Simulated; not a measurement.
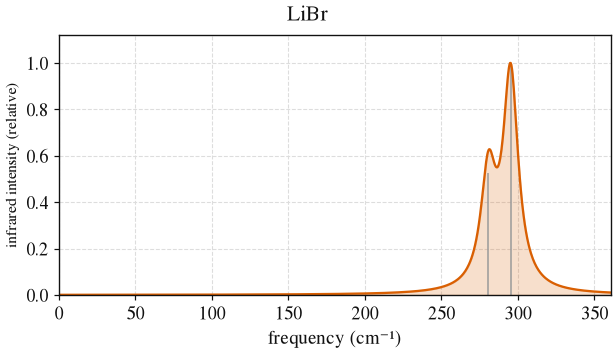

Plotted: infrared spectrum of the zone-centre phonons for LiBr, space group P6_3mc (No. 186). Lines are broadened by Lorentzians of 12 cm⁻¹ full width; the spectrum is scaled to its strongest line. These are zero-field (TO) frequencies; inactive modes don't show.

Starting cell:
```
Li Br
1.0
     4.13093    0.00000    0.00000
    -2.06546    3.57749    0.00000
     0.00000    0.00000    6.62466
Li Br
2 2
Direct
  0.66667 0.33333 0.87764
  0.33333 0.66667 0.37764
  0.66667 0.33333 0.49736
  0.33333 0.66667 0.99736
```

How it was computed, with an electronic-structure code: perturbation theory at the zone centre of a relaxed insulator, optical modes (intensities summed over a level), dielectric tensors and Born charges, a negative frequency is imaginary, spin-unpolarised plane waves. Level: PBEsol.

- periodic directions: 3
- potentials: PAW
- wave cutoff: 420 eV
- k mesh: 6×6×4

> Which are the strongest infrared lines?

The strongest infrared line is at 295.2 cm⁻¹, followed by 280.7 (52 % of it).

The computed values:

```csv
frequency (cm⁻¹),degeneracy,infrared ((debye/Å)²/amu)
42.5,2,0
112.0,1,0
280.7,1,7.77
291.5,2,0
295.2,2,14.8
337.4,1,0
```

Timing: the PBEsol phonon run behind this took 63 s on 2 threads of Arm Neoverse N1, with a peak memory of 0.61 GiB. Command: `dft run input.yaml --threads 2 --pin off --max-ram 2211MiB --backend cpu --events-out ev --progress --plain --runs-dir out`. The host was shared, so the time is rough. The program was a development build.
